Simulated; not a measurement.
The coordinates of a crystal:

```cif
data_structure
_symmetry_space_group_name_H-M 'P 1'
_symmetry_Int_Tables_number 1
_cell_length_a 4.9891
_cell_length_b 4.9891
_cell_length_c 2.8733
_cell_angle_alpha 90.000
_cell_angle_beta 90.000
_cell_angle_gamma 120.000
_cell_volume 61.94
loop_
_atom_site_label
_atom_site_type_symbol
_atom_site_fract_x
_atom_site_fract_y
_atom_site_fract_z
_atom_site_occupancy
Ti1 Ti 0.66667 0.33333 0.50000 1
Ti2 Ti 0.33333 0.66667 0.50000 1
Ti3 Ti 0.00000 0.00000 0.00000 1
O1 O 0.60556 0.60556 0.00000 1
O2 O 0.39444 0.00000 0.00000 1
O3 O 0.00000 0.39444 0.00000 1
```

Question: Interpret the file: composition, symmetry and coordination.

Answer: It has the composition TiO. The atoms follow space group P-62m (No. 189); the Bravais lattice is primitive hexagonal. With Z = 3, the cell contains 3 Ti, 3 O. Each O has five Ti at 1.97 to 2.10 Å. Ti takes two kinds of site: 2d with six O and five Ti (2.10 Å to O, 2.87 to 2.88 Å to Ti); 1a with three O and two Ti in a distorted trigonal bipyramidal arrangement (1.97 Å to O, 2.87 Å to Ti). Some metal-metal contacts may not be counted. The bonds build a three-dimensional framework.

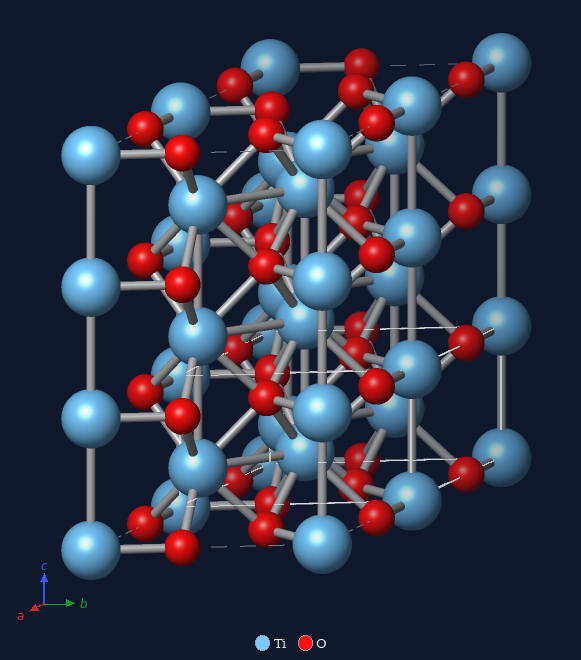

Structure drawing (ball-and-stick), viewed slightly off an axis. Shown are 2×1×3 repeats of the conventional unit cell, one of them outlined in solid lines.

It goes back to a structure listed in the Materials Project. Earlier steps of the study may have refined or changed the cell and positions. It was run through an electronic-structure code as a DFT input.

The r2SCAN single point behind this (6 atoms in its input) took 29 s on one thread of Intel Xeon 6975P-C (Granite Rapids), with a peak memory of 0.58 GiB. The command was `dft run input.yaml --threads 1 --pin off --max-ram 2560MiB --backend cpu --events-out ev --progress --plain --runs-dir out`. The host was shared, so the time is rough. The program was a development build.
